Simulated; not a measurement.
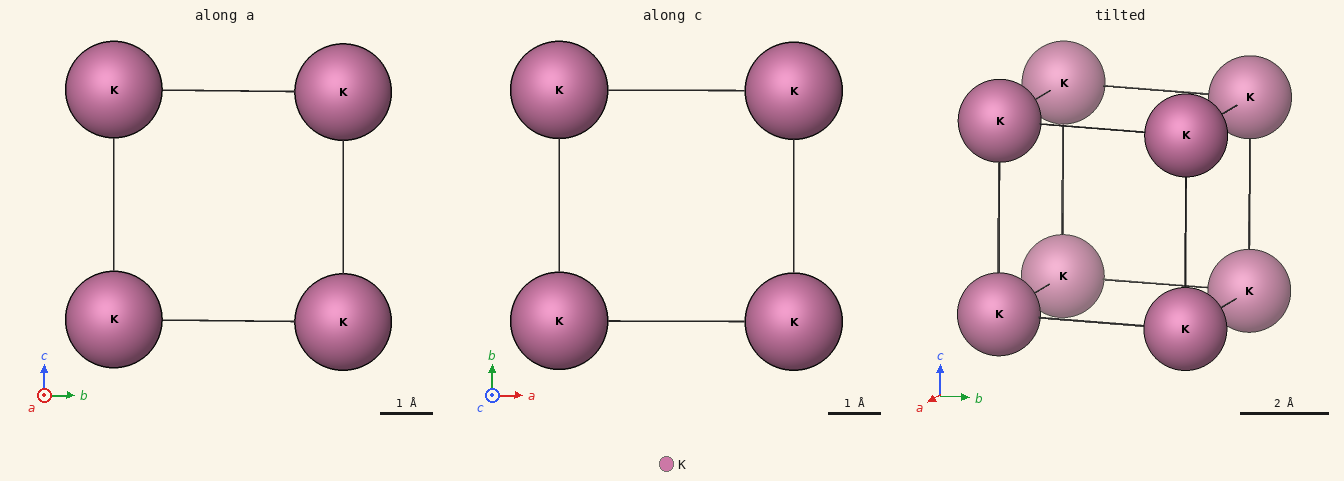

The image is a spheres-only drawing of a crystal, viewed along the a axis, along the c axis and slightly off an axis. The wireframe shows the unit cell.

The cell is given by a = 4.562 Å, b = 4.491 Å, c = 4.504 Å, α = 90.63°, β = 90.73°, γ = 90.20°.

How many atoms does the box hold, once sharing is allowed for?

1 (potassium), counting shared atoms by their share.

Which symmetric structure lies closest to this one?

Strictly the space group is P-1 (No. 2, within 0.01 Å). It is a distorted form of a primitive cubic structure, space group Pm-3m (No. 221) within 0.25 Å: simple cubic (α-Po type).

Source of the structure: a structure listed in the Materials Project. The cell was then strained or its atoms displaced on purpose. The program was used for an electronic-structure calculation on it.

Cost: the PBEsol single point behind this took 14 s of wall time on one thread (processor not recorded). Command: `dft run input.yaml --threads 1 --pin off --max-ram 1331MiB --backend cpu --events-out ev --progress --plain --runs-dir out`. The program was a development build.
